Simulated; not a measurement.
```yaml
crystal:
  lattice:
    - [2.91940, 0.00000, 0.00000]
    - [-1.45970, 2.52827, 0.00000]
    - [0.00000, 0.00000, 4.71300]
  atoms:
    - { symbol: Ti, position: [0.66667, 0.33333, 0.27874] }
    - { symbol: Ti, position: [0.33333, 0.66667, 0.72126] }
    - { symbol: O, position: [0.00000, 0.00000, 0.00000] }
```

Space group P-3m1; computed without spin polarisation.

All numbers below come from an electronic-structure code, DFT PBE, plane waves, PAW.

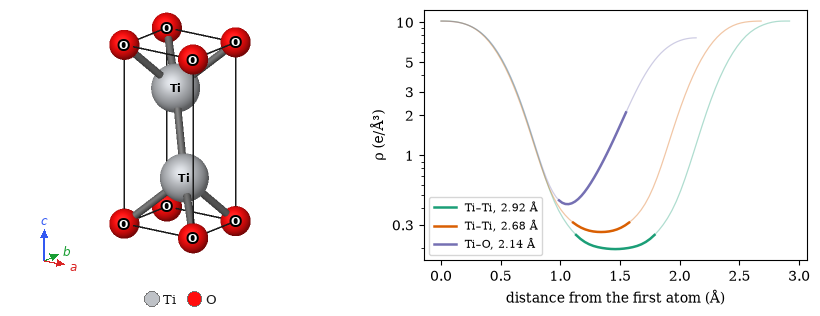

Ti₂O. Valence pseudo-density along straight lines between neighbouring atoms. Thin, pale parts lie inside the atomic spheres. The structure is drawn too.

In a PAW calculation such maps are meaningful between the atoms, not at the nuclei.

**What can be read from the curves?**

Ti–Ti (2.92 Å): the density is about 0.2 e/Å³ at the midpoint.
Ti–Ti (2.68 Å): the density is about 0.27 e/Å³ at the midpoint.
Ti–O (2.14 Å): the density is about 0.43 e/Å³ at the midpoint.

Timing: the run behind this (3 atoms in its input) took 29 s on one thread of Arm Neoverse V2. The host was shared, so the time is rough. The program was a development build.
